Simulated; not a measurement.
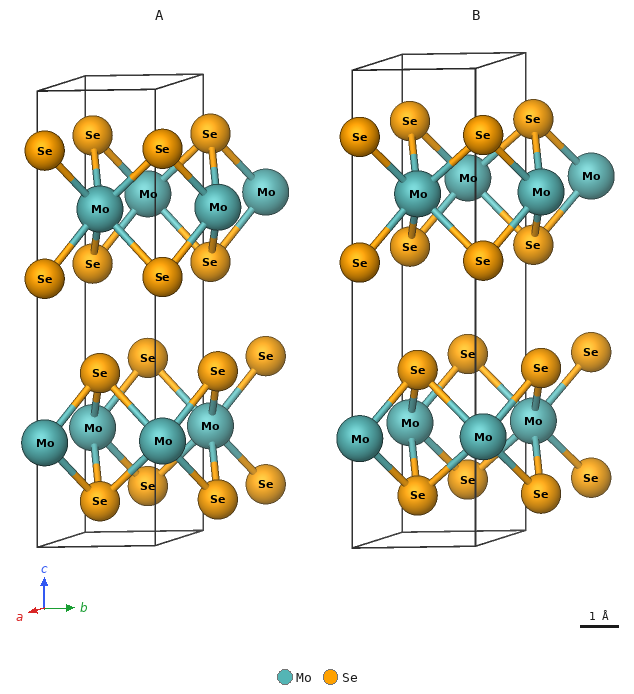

Two geometries of solid MoSe2 (set up in P6_3/mmc): one is the relaxed structure, the other was perturbed away from it. A ball-and-stick model of the cell of the calculation, repeated 2 × 2 × 1 with one cell outlined, seen from a free direction.

Computed with an electronic-structure code, DFT PBE+D3(BJ), scalar-relativistic, plane waves, PAW. (plane-wave cutoff 420 eV; k-point mesh 9 × 9 × 2; occupations gaussian; smearing width 0.02 eV; no spin polarisation)

Question: Which one is perturbed?

Answer: Structure A is the perturbed one. Equal strain along all axes, −4.5 %, is applied. The cell is then held and the atoms relaxed. Energy change: +85.3 meV per atom. The pressure goes from 0.0 to 12.4 GPa. The principal stresses (compression positive) are 8.2 GPa along c and 14.5 GPa across it. The gap on the k-mesh goes from 0.85 to 0.61 eV. Cell: a = b 3.277 → 3.130 Å (−4.5 %), c 12.738 → 12.165 Å (−4.5 %). Volume −12.9 %. The largest moves relative to the cell, 0.11 Å, are those of Se atoms. Mo stays in place. Near-neighbour distances before and after: Mo–Se 2.526 → 2.487 Å. The space group stays P6_3/mmc (No. 194).

Wall times with 6 atoms in the input, where recorded: PBE+D3(BJ) single point, 12 s; PBE+D3(BJ) relaxation, 41 s. They ran on one thread of Intel Xeon Platinum 8259CL (Skylake/Cascade Lake). The times give a sense of scale, and aren't a controlled comparison. The hosts were shared, and the program was a development build.
